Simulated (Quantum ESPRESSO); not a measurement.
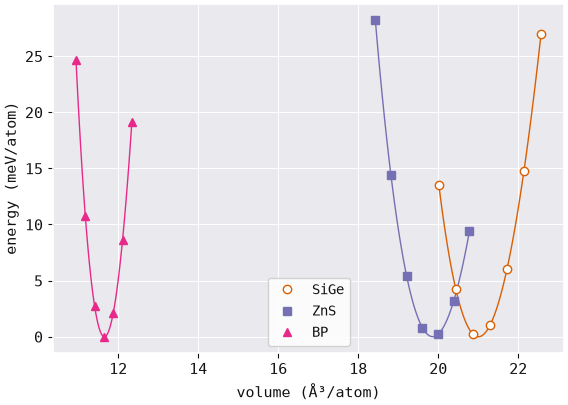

Plotted: energy against volume, with one curve for each compound, for BP, SiGe and ZnS (all in space group P6_3mc (No. 186)).

How it was computed, with Quantum ESPRESSO 7.5: plane-wave DFT, no spin polarisation; energies at scaled volumes of the given cell, shape and fractions fixed, counted from the fit's minimum, third-order Birch-Murnaghan fit. Level: r2SCAN.

occupations Fermi–Dirac; smearing width 0.05 eV; potentials SG15 PBE 1.2; wave cutoff 952.4 eV; density cutoff 3810 eV.

Settings that differ: SiGe: k mesh 7×7×3; ZnS: k mesh 4×4×3; BP: k mesh 8×8×4.

Give the values behind the plot as a table.

SiGe:
```json
{"volume (Å³/atom)": "20.01", "energy (meV/atom)": "13.55"}
{"volume (Å³/atom)": "20.44", "energy (meV/atom)": "4.24"}
{"volume (Å³/atom)": "20.87", "energy (meV/atom)": "0.24"}
{"volume (Å³/atom)": "21.29", "energy (meV/atom)": "1.01"}
{"volume (Å³/atom)": "21.72", "energy (meV/atom)": "6.02"}
{"volume (Å³/atom)": "22.14", "energy (meV/atom)": "14.80"}
{"volume (Å³/atom)": "22.57", "energy (meV/atom)": "26.94"}
```

ZnS:
```json
{"volume (Å³/atom)": "18.43", "energy (meV/atom)": "28.24"}
{"volume (Å³/atom)": "18.82", "energy (meV/atom)": "14.37"}
{"volume (Å³/atom)": "19.21", "energy (meV/atom)": "5.38"}
{"volume (Å³/atom)": "19.60", "energy (meV/atom)": "0.81"}
{"volume (Å³/atom)": "19.99", "energy (meV/atom)": "0.22"}
{"volume (Å³/atom)": "20.39", "energy (meV/atom)": "3.19"}
{"volume (Å³/atom)": "20.78", "energy (meV/atom)": "9.39"}
```

BP:
```json
{"volume (Å³/atom)": "10.94", "energy (meV/atom)": "24.69"}
{"volume (Å³/atom)": "11.18", "energy (meV/atom)": "10.78"}
{"volume (Å³/atom)": "11.41", "energy (meV/atom)": "2.73"}
{"volume (Å³/atom)": "11.64", "energy (meV/atom)": "0.00"}
{"volume (Å³/atom)": "11.88", "energy (meV/atom)": "2.12"}
{"volume (Å³/atom)": "12.11", "energy (meV/atom)": "8.65"}
{"volume (Å³/atom)": "12.34", "energy (meV/atom)": "19.17"}
```

Note: coarse k mesh (ZnS); potentials made for another functional; shape and atomic fractions are frozen while scaling, which makes layered, chain and framework solids too stiff.

Cost: 3 timed runs behind this (r2SCAN equation of state; inputs of 4 atoms) took 13 to 25 min of wall time each, on 2 MPI ranks of various AMD EPYC and Intel Xeon processors. Launch command: `OMP_NUM_THREADS=1 mpirun -n 2 pw.x -nk 2 -in pw.in > pw.out`. The hosts were shared, so the times are rough.
